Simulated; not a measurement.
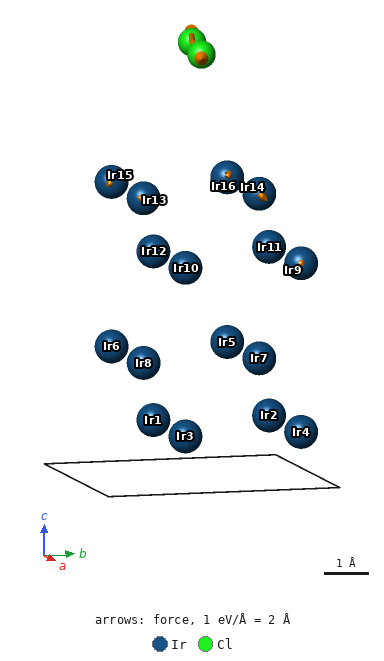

Starting geometry of a slab of composition Ir₈Cl (cut from the Fm-3m phase) with the computed forces as orange arrows. The picture is a ball-and-stick view of the cell of the calculation, outlined in the plane, without the vacuum (origin shifted), seen slightly off an axis.

Case: 1 Cl2 a cell, flat, over a bridge Ir-Ir site. The slab is the (1 0 0) face of Ir with Cl2 on it. 8 atoms are held fixed.

These are results of an electronic-structure code, DFT PBE, scalar-relativistic, plane waves, PAW, not measurements. Settings: plane-wave cutoff 420 eV; k-point mesh 4 × 4 × 1; occupations gaussian; smearing width 0.1 eV; no spin polarisation; dipole correction; atoms relaxed in a fixed cell; force threshold 0.04 eV/Å; at most 100 steps.

Is this structure relaxed? If not, where do the atoms go?

Answer. It isn't relaxed: the largest force vector, on a Cl atom, is 0.60 eV/Å. The final displacements have little in common with the starting forces (cosine between the two patterns 0.27). The energy falls by 3.736 eV per cell of the calculation in 31 accepted moves (32 points after the start). Largest force component left free by the constraints: 0.58 eV/Å at the start, 0.02 eV/Å at the end. 1 step only repeated the SCF at the same geometry. The atom that moves furthest is a Cl atom (2.84 Å at 63° to the normal (−c side)). Largest moves by element: Cl 2.84 Å, Ir 0.05 Å. The cell stays as it was. Among the contacts that change: Cl–Ir 5.052 → 2.403 Å, Cl–Cl 1.998 → 3.869 Å, Cl–Ir 3.536 → 2.401 Å, Cl–Ir 3.508 → 2.401 Å. New near contacts form: Cl–Ir (3.51 → 2.40 Å), Cl–Ir (3.54 → 2.40 Å), Cl–Ir (5.05 → 2.40 Å). Near contacts open: Cl–Cl (2.00 → 3.87 Å).

Limits of the set-up: the periodic images lie only 5.5 Å apart, so the values are limited by the cell's size.

Cost: the PBE relaxation behind this (18 atoms in its input) needed 6.8 min (wall time) on 4 threads of AMD EPYC 9R45 (Zen 5), with a peak memory of 2.9 GiB. Launch command: `dft run input.yaml --threads 4 --pin off --max-ram 12288MiB --backend cpu --events-out ev --progress --plain --runs-dir out`. The host was shared, and the program was a development build.
